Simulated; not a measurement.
## Run report: ZrN, single-point calculation (part 2 of 2)

ZrN (slab, 24 atoms in the cell); DFT PBE+D3(BJ), scalar-relativistic, plane waves, PAW, no spin polarisation; cutoff 420 eV, 3×3×1 k-mesh, Gaussian smearing of 0.1 eV. The structure derives from an entry of the Crystallography Open Database. It belongs to a series of runs on one base structure; here: the slab at its places in the relaxed adsorbed structure.

Geometry of the input (Å; fractional positions):
```
6.4476  0.0000  0.0000
0.0000  6.4476  0.0000
0.0000  0.0000  24.3385
Zr 0.2500  0.2500  0.3287
Zr 0.2500  0.7500  0.3287
Zr 0.7500  0.2500  0.3287
Zr 0.7500  0.7500  0.3287
N  0.5000  0.5000  0.3287
N  0.5000  0.0000  0.3287
N  0.0000  0.5000  0.3287
N  0.0000  0.0000  0.3287
Zr 0.5007  0.4999  0.4209
Zr 0.5008  -0.0001  0.4208
Zr -0.0008  0.4999  0.4207
Zr -0.0010  -0.0001  0.4208
N  0.7499  0.7501  0.4189
N  0.7499  0.2497  0.4188
N  0.2499  0.7499  0.4192
N  0.2499  0.2500  0.4192
Zr 0.7503  0.7499  0.5099
Zr 0.7503  0.2498  0.5099
Zr 0.2492  0.7507  0.5092
Zr 0.2491  0.2491  0.5092
N  0.0000  -0.0002  0.5178
N  0.0004  0.4999  0.5167
N  0.4996  -0.0001  0.5179
N  0.4996  0.4999  0.5176
```

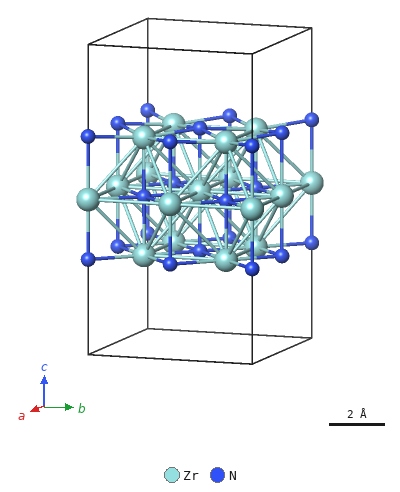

**Figure 1.** The input geometry (ball-and-stick view of the cell of the calculation, with the vacuum cut short, seen slightly off an axis). An atom can appear more than once, as a periodic image.

**Output, continued**
```
  k-point 0: bands = ["-46.6473", "-46.5920", "-46.5918", "-46.5446", "-46.4771", "-46.4165", "-46.4094", "-46.3610", "-46.1093", "-46.0749", "-46.0741", "-46.0233", "-25.2474", "-25.2474", "-25.1839", "-25.1825", "-25.0524", "-24.9909", "-24.9908", "-24.9592", "-24.9574", "-24.8472", "-24.8285", "-24.7992", "-24.7988", "-24.7779", "-24.7773", "-24.6441", "-24.4563", "-24.4562", "-24.4065", "-24.4063", "-24.3354", "-24.3353", "-24.3170", "-24.3168", "-24.3027", "-24.3020", "-24.2002", "-24.1693", "-24.1682", "-24.1117", "-24.0531", "-24.0513", "-23.9958", "-23.9951", "-23.9874", "-23.9865", "-12.9812", "-12.7200", "-12.1624", "-11.9224", "-11.7732", "-11.5873", "-11.5872", "-11.5036", "-10.7988", "-10.7932", "-10.4032", "-10.4016", "-4.3106", "-4.3103", "-3.8077", "-3.8077", "-3.1160", "-3.1158", "-2.8103", "-2.8095", "-2.3530", "-2.3208", "-2.3197", "-2.0632", "-2.0632", "-1.8282", "-1.7405", "-1.7389", "-1.7255", "-1.7243", "-1.7078", "-1.7008", "-1.4496", "-1.1038", "-1.0991", "-0.8999", "-0.8998", "-0.6722", "-0.4952", "-0.4952", "-0.4005", "-0.1881", "-0.1880", "-0.1267", "0.4683", "0.4683", "0.6141", "0.8582", "0.8585", "0.9366", "0.9368", "1.0864", "2.4010", "3.0539", "3.5116", "3.5116", "3.6490", "3.6490", "4.2680", "4.3565", "4.3575", "4.6480", "4.6501", "4.9230", "5.0992", "5.0996", "5.1347", "5.1467", "5.4199", "5.5077", "5.6110", "5.6110", "5.6758", "5.7256", "5.7258", "5.8293", "5.9144", "5.9208"]
  k-point 1: bands = ["-46.6335", "-46.6058", "-46.5801", "-46.5565", "-46.4622", "-46.4319", "-46.3975", "-46.3732", "-46.1009", "-46.0825", "-46.0622", "-46.0359", "-25.1738", "-25.1430", "-25.1162", "-25.0498", "-25.0347", "-25.0180", "-24.9985", "-24.9283", "-24.9023", "-24.8659", "-24.8203", "-24.7911", "-24.7823", "-24.7638", "-24.7096", "-24.6206", "-24.6175", "-24.5044", "-24.4992", "-24.4258", "-24.3817", "-24.3652", "-24.3419", "-24.3345", "-24.2853", "-24.2735", "-24.2446", "-24.2085", "-24.1442", "-24.1297", "-24.1247", "-24.0731", "-24.0459", "-24.0358", "-23.9903", "-23.9831", "-12.6520", "-12.4591", "-11.9619", "-11.8957", "-11.8472", "-11.6628", "-11.4588", "-11.2525", "-11.1699", "-11.1020", "-10.7806", "-10.7032", "-3.7388", "-3.6413", "-3.3229", "-3.2218", "-2.6287", "-2.5229", "-2.4847", "-2.4202", "-2.4061", "-2.3687", "-2.3116", "-2.1387", "-2.0628", "-2.0373", "-1.9375", "-1.7256", "-1.6034", "-1.5468", "-1.5239", "-1.3108", "-1.2908", "-1.2730", "-1.2620", "-1.2528", "-1.1447", "-0.9719", "-0.9590", "-0.9410", "-0.9077", "-0.8439", "-0.7248", "-0.5747", "-0.4994", "-0.4172", "-0.1469", "-0.0597", "1.3691", "1.5364", "1.9695", "2.4298", "2.8401", "3.2964", "3.3827", "3.4862", "3.5282", "3.6160", "3.6974", "3.7920", "3.9245", "4.0371", "4.1925", "4.3591", "4.4309", "4.6054", "4.6577", "5.3245", "5.3364", "5.3437", "5.4515", "5.5036", "5.5308", "5.5746", "5.7948", "5.8297", "5.8992", "6.0286"]
  k-point 2: bands = ["-46.6335", "-46.6057", "-46.5802", "-46.5565", "-46.4643", "-46.4227", "-46.4076", "-46.3701", "-46.1007", "-46.0831", "-46.0617", "-46.0361", "-25.1738", "-25.1431", "-25.1163", "-25.0499", "-25.0345", "-25.0180", "-24.9985", "-24.9293", "-24.9023", "-24.8648", "-24.8199", "-24.7911", "-24.7821", "-24.7642", "-24.7096", "-24.6211", "-24.6174", "-24.5037", "-24.4994", "-24.4259", "-24.3830", "-24.3653", "-24.3420", "-24.3333", "-24.2856", "-24.2750", "-24.2444", "-24.2071", "-24.1444", "-24.1305", "-24.1235", "-24.0738", "-24.0447", "-24.0364", "-23.9907", "-23.9829", "-12.6520", "-12.4592", "-11.9620", "-11.8955", "-11.8473", "-11.6628", "-11.4589", "-11.2521", "-11.1708", "-11.1015", "-10.7808", "-10.7030", "-3.7387", "-3.6414", "-3.3229", "-3.2218", "-2.6285", "-2.5230", "-2.4847", "-2.4178", "-2.4083", "-2.3691", "-2.3115", "-2.1386", "-2.0626", "-2.0376", "-1.9375", "-1.7255", "-1.6034", "-1.5469", "-1.5237", "-1.3070", "-1.2937", "-1.2695", "-1.2618", "-1.2567", "-1.1448", "-0.9714", "-0.9589", "-0.9417", "-0.9095", "-0.8425", "-0.7260", "-0.5744", "-0.4993", "-0.4171", "-0.1469", "-0.0590", "1.3694", "1.5361", "1.9693", "2.4298", "2.8404", "3.2957", "3.3816", "3.4865", "3.5282", "3.6174", "3.6975", "3.7915", "3.9255", "4.0371", "4.1934", "4.3581", "4.4328", "4.6039", "4.6589", "5.3261", "5.3368", "5.3420", "5.4545", "5.5014", "5.5301", "5.5740", "5.7955", "5.8297", "5.8996", "6.0281"]
  k-point 4: bands = ["-46.6203", "-46.5936", "-46.5935", "-46.5688", "-46.4503", "-46.4219", "-46.4097", "-46.3834", "-46.0912", "-46.0719", "-46.0708", "-46.0475", "-25.0887", "-25.0885", "-25.0198", "-25.0107", "-24.9902", "-24.9888", "-24.8979", "-24.8721", "-24.8586", "-24.8070", "-24.8059", "-24.7794", "-24.7612", "-24.7605", "-24.6796", "-24.6709", "-24.6255", "-24.5909", "-24.5346", "-24.5342", "-24.4790", "-24.4325", "-24.4055", "-24.4033", "-24.3062", "-24.2840", "-24.2457", "-24.2447", "-24.1291", "-24.1138", "-24.1128", "-24.1008", "-24.0946", "-24.0410", "-24.0391", "-24.0171", "-12.4466", "-12.3200", "-12.0682", "-12.0680", "-11.6500", "-11.5257", "-11.2825", "-11.2753", "-11.2545", "-11.1183", "-10.8808", "-10.8773", "-3.5224", "-3.5212", "-3.0939", "-3.0898", "-3.0387", "-2.7104", "-2.6378", "-2.6117", "-2.3757", "-2.3720", "-2.0517", "-2.0506", "-1.9767", "-1.9715", "-1.8108", "-1.7617", "-1.6577", "-1.6557", "-1.5736", "-1.4541", "-1.4471", "-1.3620", "-1.3225", "-1.2202", "-1.2140", "-1.0956", "-0.9308", "-0.8839", "-0.8803", "-0.6634", "-0.6576", "-0.6393", "-0.5746", "-0.3549", "-0.3248", "-0.1880", "1.3221", "2.3080", "2.3189", "2.3956", "2.8266", "2.9982", "3.4989", "3.5860", "3.9953", "4.1370", "4.1412", "4.3626", "4.4091", "4.4668", "4.4727", "4.5014", "4.6311", "4.6401", "4.7762", "4.7796", "5.0098", "5.2104", "5.3062", "5.3189", "5.4071", "5.4144", "5.4404", "5.7052", "5.9072", "5.9134"]
```

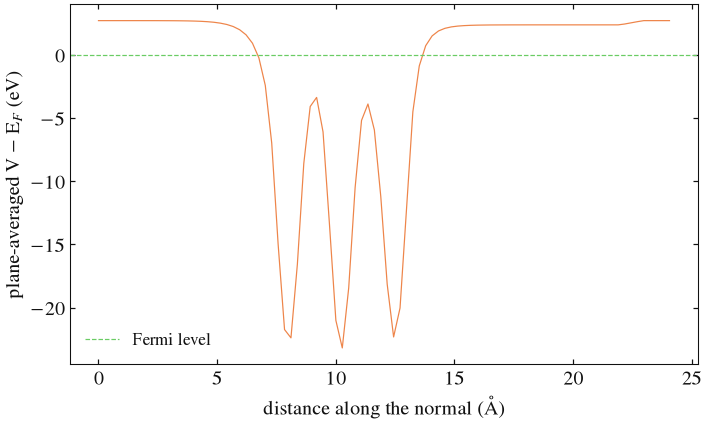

**Figure 2.** Plane average of the electrostatic potential energy of an electron across the cell, from the Fermi level. The vacuum level lies 2.38 eV above the Fermi level on the upper side and 2.71 eV on the lower.

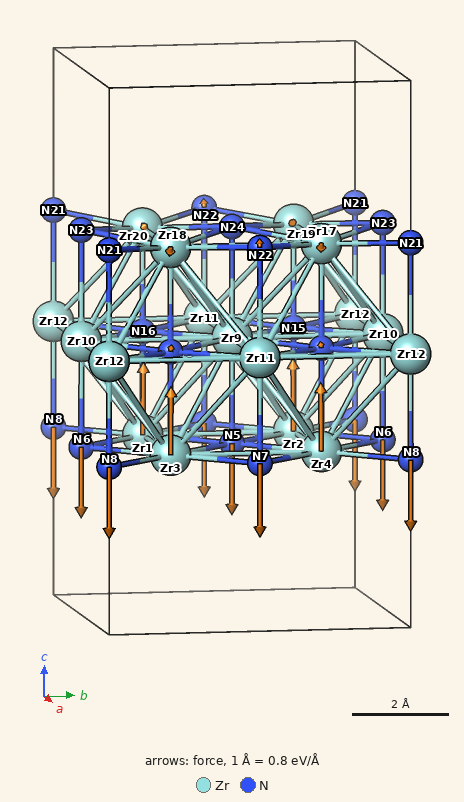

**Figure 3.** Forces on the atoms as orange arrows (ball-and-stick view of the cell of the calculation, with the vacuum cut short, seen slightly off an axis; atoms are numbered from 1 in the order of the input); the smallest are left out. The largest act on N7 (1.27 eV/Å); Zr1, Zr2 (1.26 eV/Å); N5, N8 (1.24 eV/Å); N6 (1.22 eV/Å), among others. The geometry is not a stationary point of this energy.

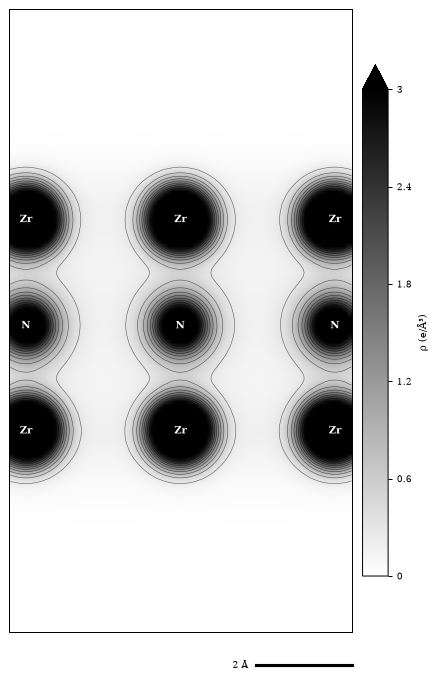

**Figure 4.** Valence pseudo-density on the (100) plane of the calculation cell, a cut from vacuum to vacuum. Zr–N (2.19 Å): ρ at the midpoint is about 0.57 e/Å³. Zr–N (2.21 Å): the density is about 0.54 e/Å³ at the midpoint. Zr–Zr (3.22 Å): ρ is about 0.18 e/Å³ halfway. The density dies away to nearly zero in the vacuum. The fields are those of the smooth PAW valence density.

**Results in brief**

- outcome: converged
- electrons treated: 204
- free energy: −54855.2068 eV
- vacuum level above the Fermi level, top face: 2.38 eV
- vacuum level above the Fermi level, bottom face: 2.71 eV
- Fermi energy: 3.336 eV
- gap on the k-point mesh: 0.09 eV
- vacuum level above the Fermi level (upper face): 2.38 eV
- largest force (length of the vector): 1.273 eV/Å
- hardware: 4 threads of Arm Neoverse V1, 24 GiB of memory available, shared host
- wall time: 33 s (CPU time 2.1 min)
- peak memory: 2.4 GiB
